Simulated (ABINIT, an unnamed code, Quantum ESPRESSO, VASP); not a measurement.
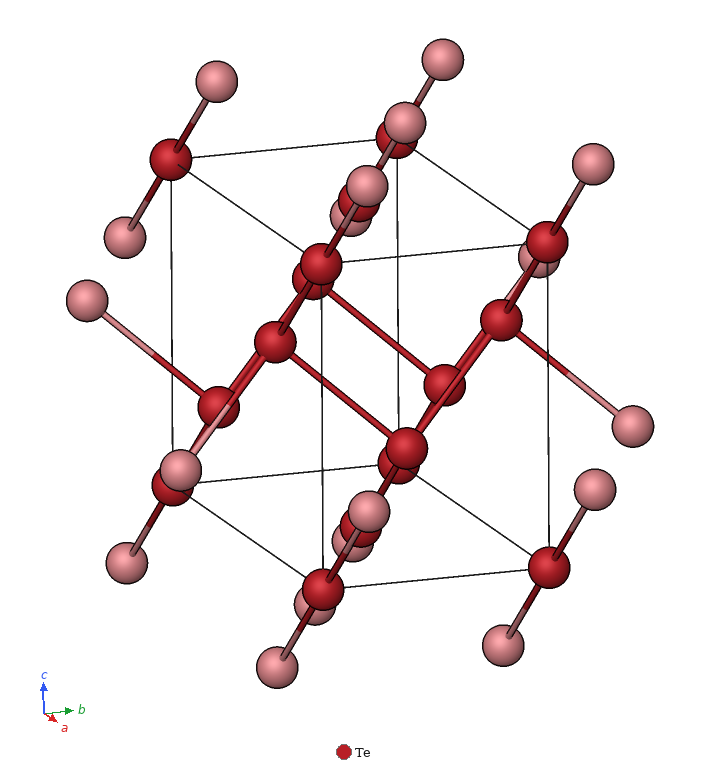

Te, space group C2/m (No. 12), a = 7.641 Å, b = 4.296 Å, c = 5.977 Å, α = 90.00°, β = 90.90°, γ = 90.00° (32.70 Å³/atom). A ball-and-stick picture of a crystal structure, seen slightly off an axis. The frame is the conventional unit cell; atoms at its boundary are shown with their periodic copies. Bonds that leave the box are completed with the atoms at their other ends, in fainter colours. The cell is a structure listed in the Materials Project. This isn't the form of Te at room conditions, which is trigonal, of chains.

The cell was scaled uniformly, at fixed shape and fractional positions, in four programs or potential sets. Alike in all runs: functional PBE; k mesh 7 × 7 × 5 on the run's cell of 3 atoms; occupations fermi-dirac, width 0.05 eV; no spin polarisation; no spin-orbit coupling.

Energies from ABINIT (JTH PAW PBE v2.0):

| volume (Å³/atom) | E − E(lowest point) (meV/atom) |
| --- | --- |
| 30.734 | 28.51 |
| 31.388 | 13.98 |
| 32.042 | 4.75 |
| 32.696 | 0.26 |
| 33.350 | 0.00 |
| 34.004 | 3.52 |
| 34.658 | 10.42 |

### Fit a third-order Birch-Murnaghan equation of state to these points.

V0 = 33.06 Å³/atom, B0 = 49.1 GPa and B0′ = 4.7. V0 lies 1.1 % above the volume of the cell as given.

The same fit in all programs:

| program | V0 (Å³/atom) | B0 (GPa) | B0′ |
| --- | --- | --- | --- |
| ABINIT (JTH PAW PBE v2.0) | 33.06 | 49.1 | 4.7 |
| Quantum ESPRESSO (SSSP 1.3 efficiency) | ? | ? | ? |
| VASP (PBE potentials, release 64 Te) | 33.08 | 48.8 | 4.7 |
| unnamed code (unnamed-code PAW soft_1) | 33.11 | 48.6 | 4.7 |

### Estimate the row of Quantum ESPRESSO (SSSP 1.3 efficiency).

V0 = 32.99 Å³/atom, B0 = 49.3 GPa and B0′ = 4.7. The other rows span 33.06 to 33.11 Å³/atom and 48.6 to 49.1 GPa.

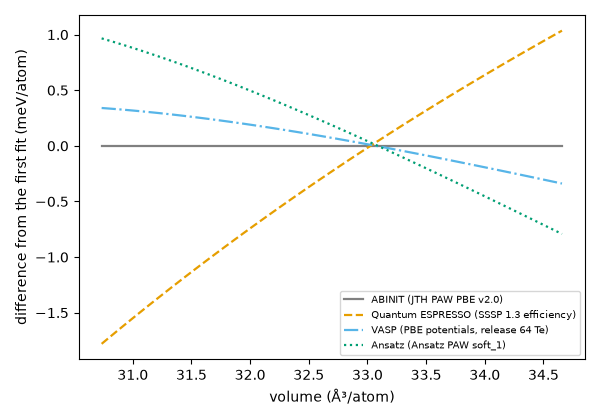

Each fitted curve, counted from its own minimum, less that of ABINIT (JTH PAW PBE v2.0). With one functional throughout, the spread comes from potentials, basis sets and numerical settings; B0′ is uncertain by a few tenths over so narrow a range.

Caveat: the cell was scaled at fixed shape and fractional positions, which overstates the stiffness of a crystal with free parameters, most of all of layers and chains.

Run times:

- ABINIT: on 1 thread of an Arm Neoverse V1, started by `abinit run.abi > log 2>&1`.
- Quantum ESPRESSO: on 1 thread of an Arm Neoverse V2, started by `OMP_NUM_THREADS=1 pw.x -in pw.in > pw.out`.
- VASP: on 1 core of an Intel Xeon Platinum 8488C (Sapphire Rapids), started by `mpirun -np 1 vasp_std > vasp.out`.
- unnamed code: 46 s of wall time on 1 thread of an Intel Xeon at 2.3 GHz.

Each time is that of a single run on a shared host, so it is rough. Each covers the whole scan over volumes. The unnamed code was a development build. Quantum ESPRESSO was version 7.5.
